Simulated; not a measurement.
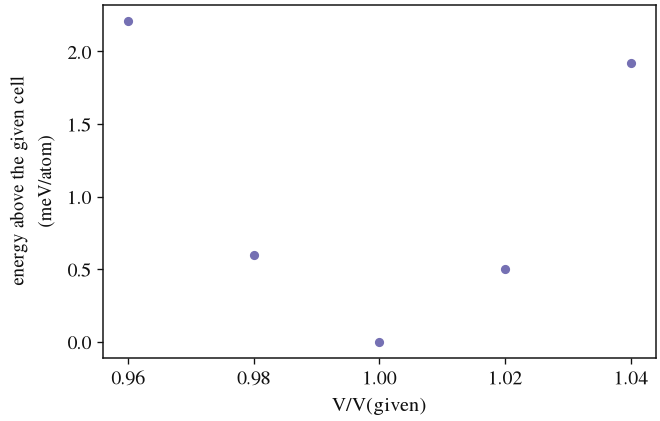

The figure shows the energy above the given cell against V/V(given) for GeSe₂, space group I-42d (No. 122).

The given structure:
```yaml
crystal:
  lattice:
    - [-3.03498, 3.03498, 4.82472]
    - [3.03498, -3.03498, 4.82472]
    - [3.03498, 3.03498, -4.82472]
  atoms:
    - { symbol: Ge, position: [0.50000, 0.50000, 0.00000] }
    - { symbol: Ge, position: [0.25000, 0.75000, 0.50000] }
    - { symbol: Se, position: [0.37505, 0.85858, 0.98359] }
    - { symbol: Se, position: [0.14142, 0.12501, 0.51647] }
    - { symbol: Se, position: [0.87499, 0.39146, 0.01641] }
    - { symbol: Se, position: [0.60854, 0.62495, 0.48353] }
```

Computed with an electronic-structure code: plane-wave density functional theory, PAW datasets, Gaussian smearing 0.05 eV: equation of state, the given cell scaled in volume with shape and atoms relaxed at each volume. Level: PBE, no spin polarisation.

- PAW set: soft_2
- wave cutoff: 420 eV
- k mesh: 8×8×8

V(given) is 29.63 Å³/atom.

From this curve and the settings, what does the calculation give for the pressure and gap on the k mesh at the same points?

The pressure falls from 0.614 GPa at V/V(given) 0.96 to −0.519 GPa at 1.04, and changes sign near 1.00. The gap on the k mesh stays open and runs from 1.515 eV at V/V(given) 0.96 to 1.698 eV at 1.04.

```tsv
V/V(given)	pressure (GPa)	gap on the k mesh (eV)
0.96	0.614	1.515
0.98	0.325	1.584
1.00	-0.005	1.642
1.02	-0.285	1.691
1.04	-0.519	1.698
```

Note: no fit given, since scatter or the place of the minimum failed its tests.

Wall time of the runs with 6 atoms in the input, where recorded: PBE fixed-volume relaxation (4 runs), 60 s to 1.8 min each; PBE single point, 2.3 min. They ran on 4 threads of Arm Neoverse V2. Launch command: `dft run input.yaml --threads 4 --pin off --max-ram 7168MiB --backend cpu --events-out ev --progress --plain --runs-dir out`. Each time covers all that its run computed. The hosts were shared, and the program was a development build.
